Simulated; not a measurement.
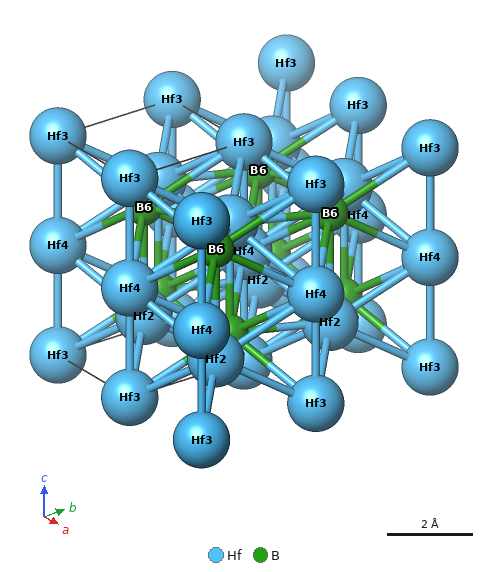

Starting structure of a crystal of Hf2B (a generated structure, set up in P6_3/mmc). The picture is a ball-and-stick view of the cell of the calculation, repeated 2 × 2 × 1 with one cell outlined, seen slightly off an axis.

Case: Ga → B, Ti → Hf on all its sites, cell and atoms relaxed.

Computed with DFT PBEsol, scalar-relativistic, plane waves, PAW.

Input file:
```yaml
crystal:
  lattice:
    - [4.419336011, 0.0, 0.0]
    - [-2.2096680055, 3.8272572534, 0.0]
    - [0.0, 0.0, 5.3195994528]
  atoms:
    - { symbol: Hf, position: [0.3333333333, 0.6666666667, 0.75] }
    - { symbol: Hf, position: [0.6666666667, 0.3333333333, 0.25] }
    - { symbol: Hf, position: [0.0, 0.0, 0.0] }
    - { symbol: Hf, position: [0.0, 0.0, 0.5] }
    - { symbol: B, position: [0.3333333333, 0.6666666667, 0.25] }
    - { symbol: B, position: [0.6666666667, 0.3333333333, 0.75] }
basis:
  ecutwfc: 420
kpoints:
  mp_grid: { grid: [12, 12, 8] }
hamiltonian:
  xc: pbesol
scf:
  occupations: { method: gaussian, width: 0.1 }
output:
  forces: true
  stress: true
  eigenvalues: true
  write_density: true
  write_potential: true
  elf: true
  volumetric_format: npy
relax:
  adjacent_minimum: "off"
  f_tol: 0.01
  max_steps: 60
  cell: { stress_tol: 0.1 }
```

Command:
```bash
dft run input.yaml --threads 1 --pin off --max-ram 2560MiB --backend cpu --events-out ev --progress --plain --runs-dir out
```

**Where does the relaxation end?**

The atoms keep their places relative to the cell (all moves are under 0.005 Å). The drawn cell changes as follows: a = b 4.419 → 4.413 Å (−0.1 %), c 5.320 → 5.446 Å (+2.4 %); the volume changes by +2.1 %. Some distances before and after: Hf3–Hf4 2.660 → 2.723 Å, Hf1–B5 2.660 → 2.723 Å, Hf1–Hf3 2.877 → 2.889 Å, Hf3–B5 2.877 → 2.889 Å. The space group stays P6_3/mmc (No. 194). The energy falls by 5.6 meV per atom in 3 accepted moves (5 points after the start). All forces vanish by symmetry, so only the cell relaxes. Pressure: 3.16 GPa at the start and 0.00 GPa at the end. The line search rejected the trial step at point 1 of the run, counted from 0. The SCF was repeated once at an unchanged geometry on a basis and grid sized afresh for the cell, which shifted the energy by 0.2 meV per atom at most. Cost: 70 s on 1 thread of AMD EPYC 9R45 96-Core Processor (Zen 5) (shared host), peak memory 0.74 GiB.

Step by step:

```
step  E − E(0), meV/atom  pressure, GPa  volume, Å³/atom                      note
   0                0.00           3.16           14.996                          
   1                1.84          -4.47           15.785                  rejected
   2               -4.82           0.18           15.283                          
   3               -5.28          -0.19           15.323                          
   4               -5.37          -0.01           15.308                          
   5               -5.59           0.00           15.308  same geometry, new basis
```

After the run, drawn alike:

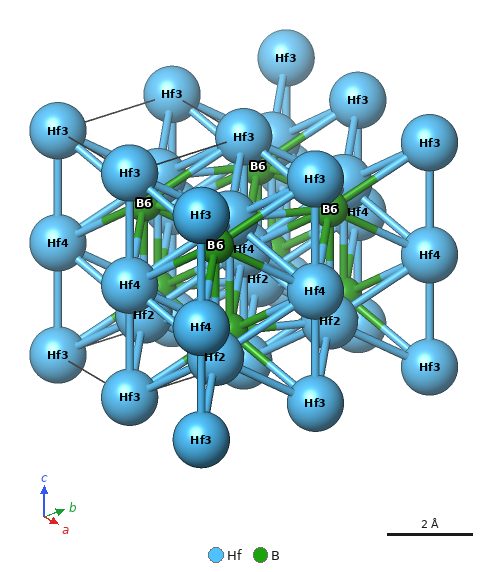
